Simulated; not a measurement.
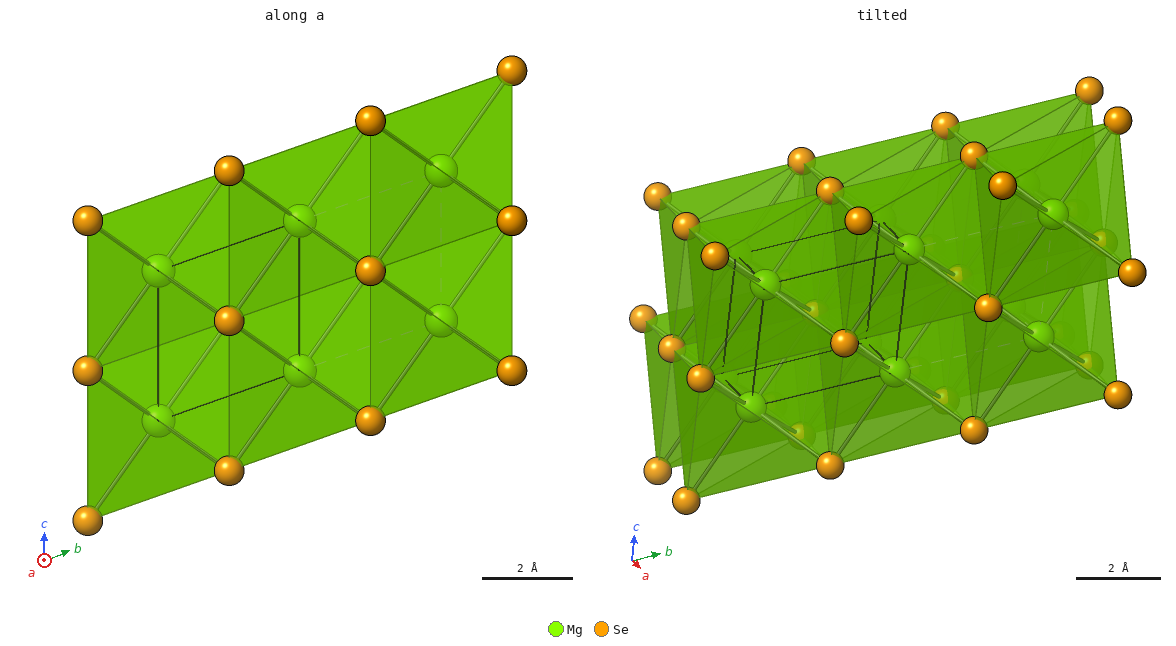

The image is a polyhedral drawing of a crystal, viewed along the a axis and slightly off an axis. Solid lines give the simulation cell, repeated here 1×2×1 times. A few atoms beyond the faces are included.

Full input:
```yaml
crystal:
  lattice:
    - [0.0, 2.7362756101, 2.7362756101]
    - [2.7362756101, 0.0, 2.7362756101]
    - [2.7362756101, 2.7362756101, 0.0]
  atoms:
    - { symbol: Mg, position: [0.0, 0.0, 0.0] }
    - { symbol: Se, position: [0.5, 0.5, 0.5] }
kpoints:
  mp_grid: { grid: [4, 4, 4] }
hamiltonian:
  xc: pbe
scf:
  occupations: { method: fixed }
gw:
  n_empty_bands: 303
  ecut_chi: 220
  qp_bands: [v2, c2]
  qp_kpoints: band_edges
  screening: { model: contour_deformation }
```
Run as:
```sh
dft run input.yaml --threads 2 --pin off --max-ram 2211MiB --backend cpu --events-out ev --progress --plain --runs-dir out
```

Setup: G0W0 on PBE, plane waves, PAW; plane-wave cutoff 420 eV, 4×4×4 k-mesh, no spin polarisation.

**Metal or not?**

A semiconductor with a GW gap of 3.01 eV on the k-mesh; by the Kohn–Sham levels that the GW step starts from, with a gap of 1.77 eV, indirect; the smallest direct gap is 2.51 eV.

The structure was taken from a structure as deposited in the Crystallography Open Database. Earlier steps of the study may have refined or changed the cell and positions. It was run through an electronic-structure code as a DFT input.

The run behind this (2 atoms in its input) took 96 s (wall time) on 2 threads of Arm Neoverse N1. The host was shared, so the time is rough. The program was a development build.
